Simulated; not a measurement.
System: Sr₂CrSbO₆, space group C2/m (No. 12).

Input file:
```
crystal:
  lattice:
    - [4.8909456951, -2.8207720009, 0.0]
    - [4.8909456951, 2.8207720009, 0.0]
    - [-3.3125517797, 0.0, 4.6312158601]
  atoms:
    - { symbol: Sr, position: [0.25037, 0.25037, 0.246312] }
    - { symbol: Sr, position: [0.74963, 0.74963, 0.753688] }
    - { symbol: Cr, position: [0.0, 0.0, 0.5], spin: 3.0 }
    - { symbol: Sb, position: [0.5, 0.5, 0.0] }
    - { symbol: O, position: [0.7481905, 0.7481905, 0.30691] }
    - { symbol: O, position: [0.2518095, 0.2518095, 0.69309] }
    - { symbol: O, position: [0.283172, 0.780149, 0.783856] }
    - { symbol: O, position: [0.780149, 0.283172, 0.783856] }
    - { symbol: O, position: [0.716828, 0.219851, 0.216144] }
    - { symbol: O, position: [0.219851, 0.716828, 0.216144] }
basis:
  ecutwfc: 420
kpoints:
  mp_grid: { grid: [6, 6, 6] }
hamiltonian:
  xc: pbe
  hubbard: { sites: [{ species: Cr, l: d, u_eff: 3.7 }] }
scf:
  occupations: { method: fermi_dirac, width: 0.05 }
output:
  forces: true
  stress: true
  eigenvalues: true
  populations: true
  eigenstates:
    nscf_kmesh: { grid: [6, 6, 6] }
    top_band: c60
    exchange_couplings: { magnetic: [{ species: Cr }] }
magnetization:
  spin_polarized: true
```

How it was computed, with an electronic-structure code: Heisenberg couplings about the collinear state by the magnetic force theorem, E = - sum over ordered pairs of J e_i.e_j with unit vectors, positive J parallel, temperatures for classical moments in the order of the favoured wave vector, atoms from 1; plane waves, PAW. Level: PBE+U, collinear spin. Hubbard U_eff: Cr 3.7 eV. The state reached is ferromagnetic.

```csv
setting,value
cell charge,0 e
exact exchange fraction,0
potentials,PAW default
wave cutoff,420 eV
k mesh,6x6x6
occupation rule,Fermi–Dirac
occupation width,0.05 eV
coupling k mesh,6x6x6
```

What does the calculation give for the exchange couplings J of atom 3 (Cr) to its nearest 6 shells of magnetic neighbours? The cases: 5.64 Å; 5.65 Å 1; 5.65 Å 2; 5.69 Å; 7.96 Å; 8.02 Å.

The nearest shell has J = −0.241 meV, which favours antiparallel moments; the mean-field ordering temperature is about 22 K. The least value, −0.241 meV, is that of 5.64 Å, and the largest, 0.480 meV, that of 5.65 Å 2. The partner atom is 3 in every case.

```json
{"neighbour shell": "5.64 Å", "exchange coupling J (meV)": "-0.241", "number of such neighbours": "2", "partner atom": "3"}
{"neighbour shell": "5.65 Å 1", "exchange coupling J (meV)": "0.324", "number of such neighbours": "4", "partner atom": "3"}
{"neighbour shell": "5.65 Å 2", "exchange coupling J (meV)": "0.480", "number of such neighbours": "4", "partner atom": "3"}
{"neighbour shell": "5.69 Å", "exchange coupling J (meV)": "0.040", "number of such neighbours": "2", "partner atom": "3"}
{"neighbour shell": "7.96 Å", "exchange coupling J (meV)": "0.012", "number of such neighbours": "2", "partner atom": "3"}
{"neighbour shell": "8.02 Å", "exchange coupling J (meV)": "0.000", "number of such neighbours": "4", "partner atom": "3"}
```

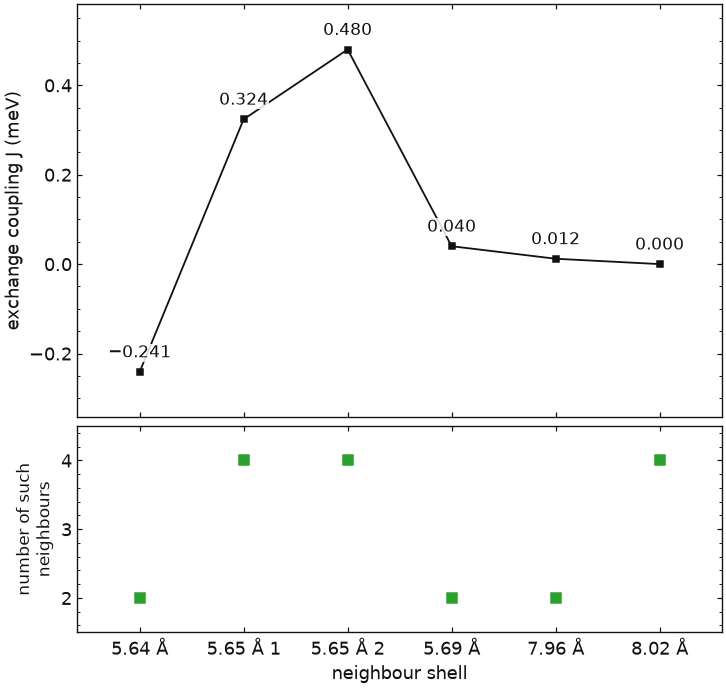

Keep in mind: a known weakness of the program can leave such a cell on a higher state; the state may not be the lowest.

Run time: the run behind this (10 atoms in its input) took 4.4 min (wall time) on 2 threads (processor not recorded). The program was a development build.
